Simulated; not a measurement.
System: a slab cut from Ga₂AsP (slab content Ga₄As₂P₂), space group R3m (No. 160).

Starting cell:
```xyz
4
Lattice="1.9882 1.1479 6.4981 -1.9882 1.1479 6.4981 0.0000 -2.2957 6.4981" Properties=species:S:1:pos:R:3 pbc="T T T"
Ga    0.0000    0.0000   19.4448
Ga    0.0000    0.0000    9.7985
P     0.0000    0.0000   12.1848
As    0.0000    0.0000    2.4339
```

Input of one of the runs behind the figure:
```
crystal:
  lattice:
    - [3.9763283405, 0.0, 0.0]
    - [-1.9881641703, 3.4436013567, 0.0]
    - [0.0, 0.0, 25.5128076016]
  atoms:
    - { symbol: Ga, position: [0.6666666667, 0.3333333333, 0.293969998] }
    - { symbol: P, position: [0.0, 0.0, 0.3238341981] }
    - { symbol: Ga, position: [0.0, 0.0, 0.4173684697] }
    - { symbol: As, position: [0.3333333333, 0.6666666667, 0.4513318243] }
    - { symbol: Ga, position: [0.3333333333, 0.6666666667, 0.5486681757] }
    - { symbol: P, position: [0.6666666667, 0.3333333333, 0.5785323758] }
    - { symbol: Ga, position: [0.6666666667, 0.3333333333, 0.6720666474] }
    - { symbol: As, position: [0.0, 0.0, 0.706030002] }
basis:
  ecutwfc: 420
kpoints:
  mp_grid: { grid: [9, 9, 1] }
hamiltonian:
  xc: pbe
scf:
  occupations: { method: gaussian, width: 0.05 }
output:
  forces: true
  eigenvalues: true
  write_density: true
  write_potential: true
  elf: true
  volumetric_format: npy
relax:
  adjacent_minimum: "off"
  f_tol: 0.02
  max_steps: 60
efield:
  axis: 3
  dipole_correction: true
  ramp_width: 0.04
```

Run as:
```bash
dft run input.yaml --threads 1 --pin off --max-ram 2560MiB --backend cpu --events-out ev --progress --plain --runs-dir out
```

Computed with an electronic-structure code: spacing and rumpling of the atomic planes of a slab cut from the relaxed bulk cell along the Miller plane (conventional indices), bottom to top, after all atoms relax, plane waves with PAW datasets, Γ-centred k mesh. Level: PBE, no spin polarisation.

```json
{"setting": "space group in which the indices count", "value": "160"}
{"setting": "Miller index h", "value": "0"}
{"setting": "Miller index k", "value": "0"}
{"setting": "Miller index l", "value": "1"}
{"setting": "top plane", "value": "As"}
{"setting": "bottom plane", "value": "Ga"}
{"setting": "planes", "value": "8"}
{"setting": "surface cell", "value": "(1, 1)"}
{"setting": "slab thickness as cut", "value": "10.51 Å"}
{"setting": "vacuum", "value": "15 Å"}
{"setting": "surface area", "value": "13.69 Å²"}
{"setting": "surface a", "value": "3.976 Å"}
{"setting": "surface b", "value": "3.976 Å"}
{"setting": "surface angle", "value": "120 °"}
{"setting": "slab atoms", "value": "8"}
{"setting": "wave cutoff", "value": "420 eV"}
{"setting": "k mesh", "value": "9×9×1"}
{"setting": "occupations", "value": "Gaussian"}
{"setting": "smearing width", "value": "0.05 eV"}
{"setting": "boundary", "value": "dipole corrected"}
```

Describe the result: the spacing change of each pair of planes. The cases: 1–2; 2–3; 3–4; 4–5; 5–6; 6–7; 7–8.

The least value, −0.107 Å, is that of 1–2, and the largest, 0.096 Å, that of 2–3.

| pair of planes | spacing change (Å) | spacing to next (Å) | content of the two planes |
| --- | --- | --- | --- |
| 1–2 | −0.107 | 0.655 | Ga and P |
| 2–3 | 0.096 | 2.483 | P and Ga |
| 3–4 | −0.036 | 0.830 | Ga and As |
| 4–5 | 0.086 | 2.570 | As and Ga |
| 5–6 | −0.066 | 0.696 | Ga and P |
| 6–7 | 0.084 | 2.470 | P and Ga |
| 7–8 | 0.065 | 0.932 | Ga and As |

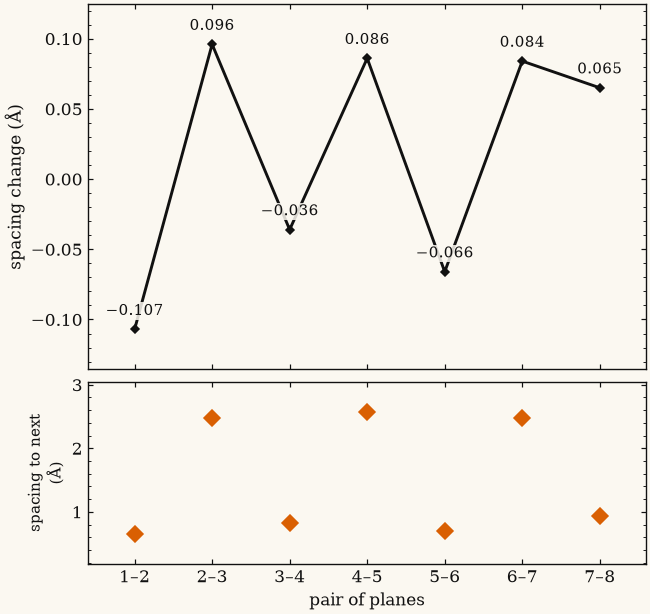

Note: polar or open-shell cut of an insulator, not reconstructed; xc potential rough in thin density.

Wall times, where recorded: PBE single point (8 atoms), 67 s on one thread of Intel Xeon at 2.5 GHz (Skylake/Cascade Lake); PBE cell relaxation (4 atoms), 1.9 min on one thread of Arm Neoverse V1; PBE relaxation (8 atoms), 3.2 min on one thread of Intel Xeon at 2.5 GHz (Skylake/Cascade Lake). The times give a sense of scale, and aren't a controlled comparison. The hosts were shared, and the program was a development build.
